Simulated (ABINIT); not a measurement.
System: a single 1H layer of MoTe2, 3 atoms in the cell.

```xyz
3
Lattice="3.5602 0.0000 0.0000 -1.7801 3.0833 0.0000 0.0000 0.0000 17.5241" Properties=species:S:1:pos:R:3 pbc="T T T"
Te    0.0000    2.0555    1.7900
Te    0.0000    2.0555   15.7341
Mo    0.0000    0.0000    0.0000
```

Computed with ABINIT: r2SCAN, JTH PAW PBE v2.0, no spin polarisation, no spin-orbit coupling, 9×9×2 k mesh, 490 eV cutoff, Fermi-Dirac smearing of 0.05 eV.

Predict the main features of the band structure. The path is Γ–M–K–Γ.

The bands leave a gap. The gap along this path is 1.12 eV and direct: both edges lie at K. The top valence level at K is a single band, not degenerate (spin aside). The top valence band spans 0.9 eV and the lowest conduction band 2.0 eV. The direct gaps are 1.12 eV at K, 3.55 eV at Γ and 1.96 eV at M.

Meta-GGAs are numerically delicate in the vacuum of a slab. The PAW data sets were made with another functional. Spin-orbit coupling is left out, which matters for Te and Mo. The measured monolayer has a direct gap at K; the cell width and spin-orbit coupling decide how near Γ comes to the top. LDA, GGA and most meta-GGA functionals understate gaps.

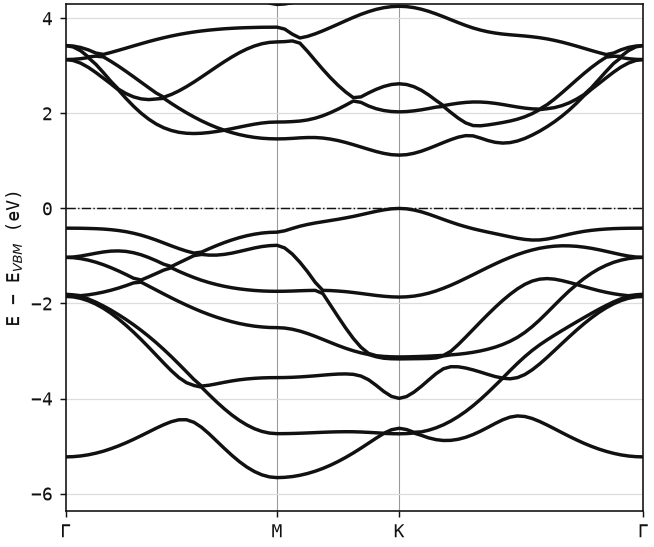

Band structure. Energies are counted from the top of the valence band.

A run of the r2SCAN band structure behind this (3 atoms in its input) took 29 min (wall time) on one thread of AMD EPYC 7R43 (Zen 3). Command: `abinit run.abi > log 2>&1`. The host was shared with other jobs, which can slow a run.
